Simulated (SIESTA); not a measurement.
## In$_{2}$Pt: 7 runs along one coordinate

System: In$_{2}$Pt (Fm-3m, 3 atoms in the cell).
Method: Kohn-Sham DFT of a periodic cell, LDA, PseudoDojo 0.4 standard, converted to PSML, no spin polarisation (SIESTA 5.4.2).

The 7 runs differ only in the geometry, by an even scaling of the cell at fixed fractional positions. The structure derives from an entry of the Crystallography Open Database.

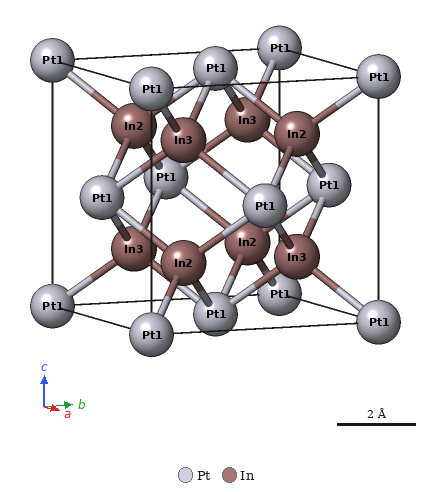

Figure 1. The structure of run 4 (ball-and-stick view of the cell 4 times as large as that of the calculation, set on its symmetry axes, seen slightly off an axis; atoms are numbered from 1 in the order of the input). An atom can appear more than once, as a periodic image.

### Input of run 4
```
SystemName                      Damiaoite
SystemLabel                     In2Pt
NumberOfSpecies                 2
NumberOfAtoms                   3
%block ChemicalSpeciesLabel
  1  78 Pt
  2  49 In
%endblock ChemicalSpeciesLabel

LatticeConstant                 1.0 Ang
%block LatticeVectors
     0.0000000000     3.1820000000     3.1820000000
     3.1820000000     0.0000000000     3.1820000000
     3.1820000000     3.1820000000     0.0000000000
%endblock LatticeVectors
AtomicCoordinatesFormat         Fractional
%block AtomicCoordinatesAndAtomicSpecies
     0.0000000000     0.0000000000     0.0000000000  1  Pt
     0.7500000000     0.7500000000     0.7500000000  2  In
     0.2500000000     0.2500000000     0.2500000000  2  In
%endblock AtomicCoordinatesAndAtomicSpecies

%block kgrid.MonkhorstPack
    7   0   0  0.0
    0   7   0  0.0
    0   0   7  0.0
%endblock kgrid.MonkhorstPack
XC.Functional                   LDA
XC.Authors                      PW92
PAO.BasisSize                   DZP
PAO.EnergyShift                 0.003 Ry
Mesh.Cutoff                     800 Ry
OccupationFunction              FD
ElectronicTemperature           0.05 eV
MaxSCFIterations                120
SCF.MustConverge                false
SCF.Mixer.Method                Pulay
SCF.Mixer.Weight                0.25
SCF.Mixer.History               8
SCF.DM.Tolerance                5.0e-05
SCF.H.Tolerance                 1.0e-03 eV
WriteForces                     true
Charge.Mulliken                 end
%block PAO.Basis
  Pt 5
  n=5 0 2
    2.732 0.000
  n=6 0 2
    7.210 0.000
  n=5 1 2
    3.260 0.000
  n=6 1 1
    7.210
  n=5 2 2
    5.681 0.000
  In 4
  n=5 0 2
    6.941 0.000
  n=5 1 2
    9.500 0.000
  n=4 2 2
    4.114 0.000
  n=5 2 1
    9.500
%endblock PAO.Basis
```

Command:
```bash
siesta < In2Pt.fdf > In2Pt.out 2>&1
```

Run 6 differs from it as follows:
```diff
-     0.0000000000     3.1820000000     3.1820000000
-     3.1820000000     0.0000000000     3.1820000000
-     3.1820000000     3.1820000000     0.0000000000
+     0.0000000000     3.2238732230     3.2238732230
+     3.2238732230     0.0000000000     3.2238732230
+     3.2238732230     3.2238732230     0.0000000000
```

### Results, with one run withheld

| run | volume per atom (Å³) | free energy per atom, from the lowest run given (meV) | pressure (GPa) |
| --- | --- | --- | --- |
| 1 | 20.190 | 17.91 | 6.26 |
| 2 | 20.620 | 5.20 | 3.27 |
| 3 | 21.049 | 0.00 | 0.64 |
| 4 | 21.479 | 1.55 | −1.71 |
| 5 | 21.908 | 8.94 | −3.79 |
| 6 | 22.338 | ? | ? |
| 7 | 22.767 | 38.54 | −7.10 |

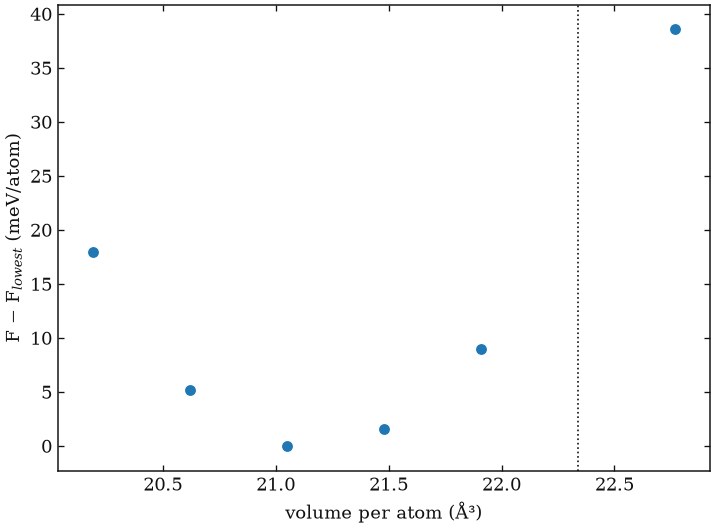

Figure 2. Free energy per atom of the runs given; the dotted line marks run 6.

Estimate the energy of run 6 from the others.

A cubic polynomial in V^(−2/3) (the Birch–Murnaghan form), fitted to the 6 runs given, misses them by at most 0.03 meV per atom. With x = V^(−2/3) − 0.13011 Å⁻², it reads F = 0.19601 − 1249.1 x + 1.0206e+06 x² + 5.2106e+06 x³ (meV per atom). At run 6 it gives 21.49 meV per atom, and the run itself gives 21.52. The slope of the fit gives a pressure −dF/dV of −5.56 GPa there, and the run prints −5.52 GPa. The fit has its minimum at 21.159 Å³ per atom, where V d²F/dV² gives 118 GPa: the bulk modulus at this level, since symmetry fixes the shape and the positions.

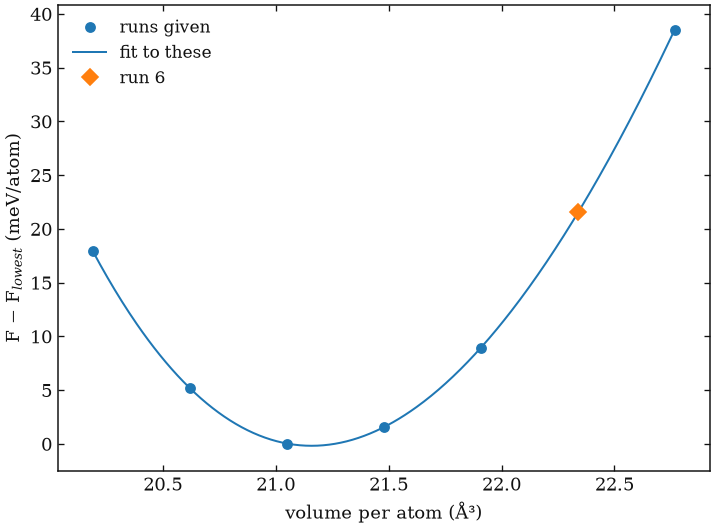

Figure 3. The fit and the withheld run.

### Some lines of the output (run 6)
```
[...]
outcell: Cell volume (Ang**3)        :     67.0137
stepf: Fermi-Dirac step function
siesta: Etot    =     -7157.748294
siesta: FreeEng =     -7157.763979
        iscf     Eharris(eV)        E_KS(eV)     FreeEng(eV)     dDmax    Ef(eV) dHmax(eV)
siesta: E_KS(eV) =            -7162.1060
siesta: E_KS - E_eggbox =     -7162.1060
siesta: Etot    =     -7162.106043
siesta: FreeEng =     -7162.117558
siesta:         Fermi =      -4.712104
siesta: Cell volume =         67.013741 Ang**3
    Orbital volume contribution        =           4.837461 eV
```

Notes: Points of doubt noted for this run: mulliken charges of long orbitals. Spin–orbit coupling is left out, which matters for Pt. With a small basis of atomic orbitals these values can differ much from converged plane-wave results.

Cost: 7 timed runs behind this (LDA single point; inputs of 3 atoms) took 2.1 to 2.6 min of wall time each (median 2.3 min), on one thread of Arm Neoverse V2. The hosts were shared with other jobs.
